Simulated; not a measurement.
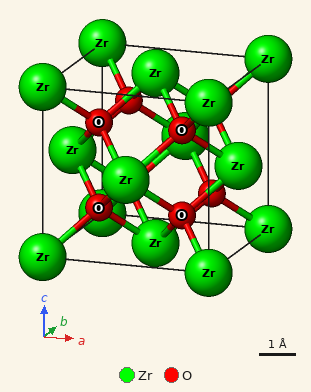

This is the input geometry for a relaxation of solid ZrO2 (set up in Fm-3m). Style: ball-and-stick. Shown: the conventional cell (4 times the calculation's cell), slightly off an axis. Lengths and directions refer to the drawn axes.

Case: relaxed at 35 GPa.

Theory: DFT PBEsol, scalar-relativistic, plane waves, PAW.

The input:
```yaml
crystal:
  lattice:
    - [0.0, 2.4802307964, 2.4802307964]
    - [2.4802307964, 0.0, 2.4802307964]
    - [2.4802307964, 2.4802307964, 0.0]
  atoms:
    - { symbol: Zr, position: [0.0, 0.0, 0.0] }
    - { symbol: O, position: [0.25, 0.25, 0.25] }
    - { symbol: O, position: [0.75, 0.75, 0.75] }
basis:
  ecutwfc: 420
kpoints:
  mp_grid: { grid: [8, 8, 8] }
hamiltonian:
  xc: pbesol
scf:
  occupations: { method: fixed }
output:
  forces: true
  stress: true
  eigenvalues: true
relax:
  adjacent_minimum: "off"
  f_tol: 0.001
  max_steps: 60
  cell: { stress_tol: 0.02, p_target: 35.0 }
```

Run as
```bash
dft run input.yaml --threads 1 --pin off --max-ram 3072MiB --backend cpu --events-out ev --progress --plain --runs-dir out
```

> Where does the relaxation end?

The energy rises by 76.7 meV per atom in 4 accepted moves (6 points after the start). With the target pressure of 35 GPa, the enthalpy E + pV changes by −25.9 meV per atom. All forces vanish by symmetry, so only the cell relaxes. Pressure: 18.00 GPa at the start and 35.00 GPa at the end. At 2 points the geometry stayed and the basis and grid were re-selected for the new cell (energy shift of 1.9 meV per atom at most each time). The atoms keep their places relative to the cell (all moves are under 0.005 Å). The drawn cell changes as follows: a = b = c 4.960 → 4.883 Å (−1.6 %); the volume changes by −4.6 %. Among the contacts that change: Zr1–Zr1 3.508 → 3.453 Å, Zr1–O2 2.148 → 2.114 Å. The space group stays Fm-3m (No. 225).

After the run, drawn alike:

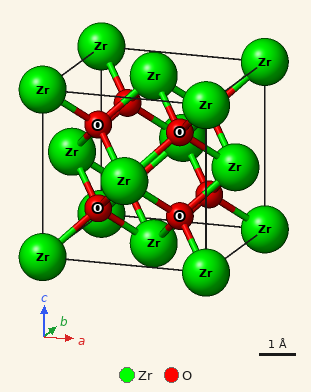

Timing: the PBEsol cell relaxation behind this (3 atoms in its input) needed 3.2 s on one thread of AMD EPYC 9R45 (Zen 5), with a peak memory of 0.35 GiB. The host was shared with other jobs. The program was a development build.
